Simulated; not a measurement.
Input of the run:

```yaml
crystal:
  lattice:
    - [4.788004, 0.0, 0.0]
    - [0.0, 4.866582, 0.0]
    - [0.0, 0.0, 3.240898]
  atoms:
    - { symbol: Sn, position: [0.0, 0.0, 0.0] }
    - { symbol: Sn, position: [0.5, 0.5, 0.5] }
    - { symbol: O, position: [0.708145, 0.678958, 0.0] }
    - { symbol: O, position: [0.208145, 0.821042, 0.5] }
    - { symbol: O, position: [0.791855, 0.178958, 0.5] }
    - { symbol: O, position: [0.291855, 0.321042, 0.0] }
hamiltonian:
  xc: pbesol
  pseudopotentials: { kind: paw }
kpoints:
  mp_grid: { grid: [6, 6, 8] }
  band_path:
    path:
      - [[0.0, 0.0, 0.0], [0.0, 0.0, 0.5], [0.5, 0.0, 0.5], [0.5, 0.0, 0.0], [0.0, 0.0, 0.0], [0.0, 0.5, 0.0], [0.0, 0.5, 0.5], [0.5, 0.5, 0.5], [0.5, 0.5, 0.0], [0.0, 0.5, 0.0]]
      - [[0.5, 0.0, 0.0], [0.5, 0.5, 0.0]]
      - [[0.0, 0.5, 0.5], [0.0, 0.0, 0.5]]
      - [[0.5, 0.0, 0.5], [0.5, 0.5, 0.5]]
    npoints: 14
scf:
  occupations: { method: fermi_dirac, width: 0.05 }
  n_extra_bands: 15
output:
  forces: true
  stress: true
  eigenvalues: true
  fatbands: false
  write_density: true
  write_potential: true
  elf: true
  volumetric_format: npy
```

System: SnO2, space group Pnnm, 6 atoms in the cell.

Level of theory: PBEsol, built-in PAW, no spin polarisation, no spin-orbit coupling, 6×6×8 k mesh, 420 eV cutoff.

Predict the main features of the band structure. The path is Γ–X–S–Y–Γ–Z–U–R–T–Z|Y–T|U–X|S–R.

A semiconductor. The gap along this path is 0.72 eV, from the valence-band top between Y and Γ to the conduction-band bottom at Γ; the smallest direct gap, at Γ, is only slightly larger at 0.73 eV. At Γ the top valence band lies only 0.01 eV lower. The top valence band spans 1.1 eV and the lowest conduction band 5.2 eV. The direct gaps are 6.39 eV at U, 4.51 eV at Z and 5.01 eV at T.

The PAW data sets were made with another functional. LDA, GGA and most meta-GGA functionals understate gaps. The cell is at −6 GPa in this functional. The usual form of SnO2 is rutile. In reduced coordinates of the cell that was run, X is (0, 0, 0.5), S is (0.5, 0, 0.5), Y is (0.5, 0, 0), Z is (0, 0.5, 0), U is (0, 0.5, 0.5), R is (0.5, 0.5, 0.5) and T is (0.5, 0.5, 0).

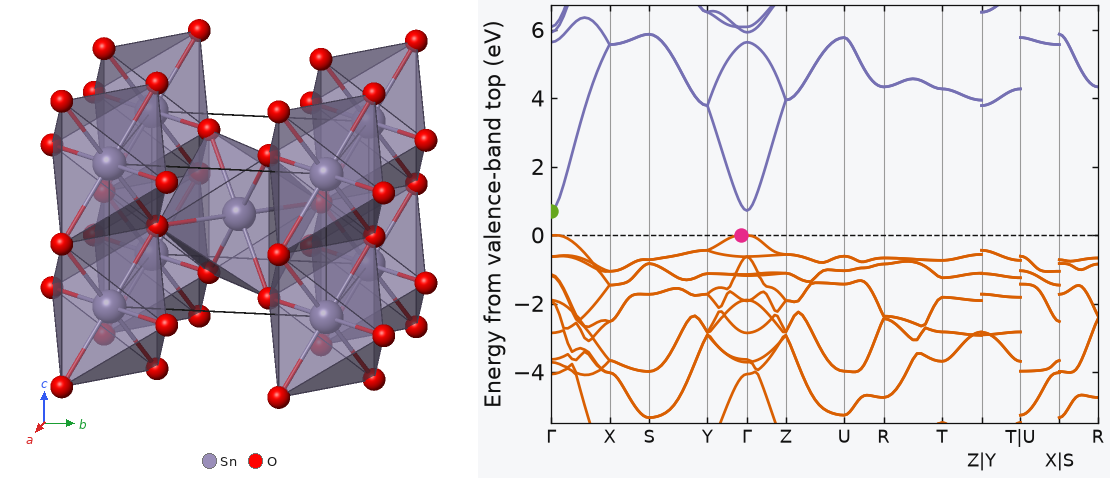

Band structure, beside the structure. Energies are counted from the top of the valence band.

Cost: the PBEsol band structure behind this (6 atoms in its input) took 14 s on 2 threads of Intel Xeon at 2.1 GHz (Emerald Rapids), with a peak memory of 0.6 GiB. Command: `dft run input.yaml --threads 2 --pin off --max-ram 5632MiB --backend cpu --events-out ev --progress --plain --runs-dir out`. The host was shared, so the time is rough. The program was a development build.
